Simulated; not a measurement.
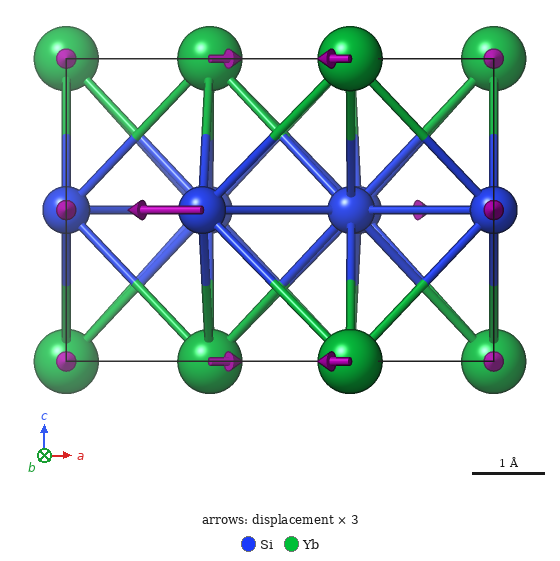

This is a relaxation of solid Yb₃Si₅ (set up in P-62m). The starting structure is drawn; purple arrows show the displacements (the part carried along by the change of the cell is left out), magnified 3 times.

Style: ball-and-stick. Shown: the cell of the calculation, along the b axis.

All numbers below come from DFT PBEsol, scalar-relativistic, plane waves, PAW.

Input file:
```yaml
crystal:
  lattice:
    - [6.93218352, 0.0, 0.0]
    - [-3.46609176, 6.00344703, 0.0]
    - [0.0, 0.0, 4.25279032]
  atoms:
    - { symbol: Si, position: [0.6666666667, 0.3333333333, 0.5] }
    - { symbol: Si, position: [0.3333333333, 0.6666666667, 0.5] }
    - { symbol: Si, position: [0.0, 0.317734, 0.5] }
    - { symbol: Si, position: [0.317734, 0.0, 0.5] }
    - { symbol: Si, position: [0.682266, 0.682266, 0.5] }
    - { symbol: Yb, position: [0.0, 0.664067, 0.0] }
    - { symbol: Yb, position: [0.335933, 0.335933, 0.0] }
    - { symbol: Yb, position: [0.664067, 0.0, 0.0] }
basis:
  ecutwfc: 420
kpoints:
  mp_grid: { grid: [6, 6, 8] }
hamiltonian:
  xc: pbesol
scf:
  occupations: { method: gaussian, width: 0.05 }
output:
  forces: true
  stress: true
  eigenvalues: true
relax:
  adjacent_minimum: "off"
  f_tol: 0.005
  max_steps: 80
  cell: { stress_tol: 0.05 }
```

Launched with:
```bash
dft run input.yaml --threads 8 --pin off --max-ram 14336MiB --backend cpu --events-out ev --progress --plain --runs-dir out
```

### What happened in the run?

After 6 accepted moves (9 points after the start) the energy has fallen by 0.892 eV per cell of the calculation. The largest force component goes from 0.26 to 0.00023 eV/Å. Pressure: −6.30 GPa at the start and 0.00 GPa at the end. The line search rejected the trial step at point 4 of the run, counted from 0. At 2 points the geometry stayed and the basis and grid were re-selected for the new cell (energy shift of 2.8 meV per cell of the calculation at most each time). The largest moves relative to the cell, 0.41 Å, are those of Si3, Si4 and Si5. Si3 goes along −b. Largest moves by element: Si 0.41 Å, Yb 0.18 Å. The volume changes by −16.8 %, with a = b 6.932 → 6.419 Å (−7.4 %), c 4.253 → 4.128 Å (−2.9 %). Some distances before and after: Si3–Si4 3.815 → 2.828 Å, Yb6–Yb7 3.987 → 3.546 Å, Si1–Yb6 3.134 → 2.907 Å, Si3–Yb7 3.109 → 2.929 Å. The space group stays P-62m (No. 189). The run took 54 s on 8 threads of Intel(R) Xeon(R) Platinum 8259CL CPU @ 2.50GHz (Skylake/Cascade Lake), on a shared host, peak memory 0.99 GiB.

Limits of the set-up: 4f states are treated without a Hubbard U.
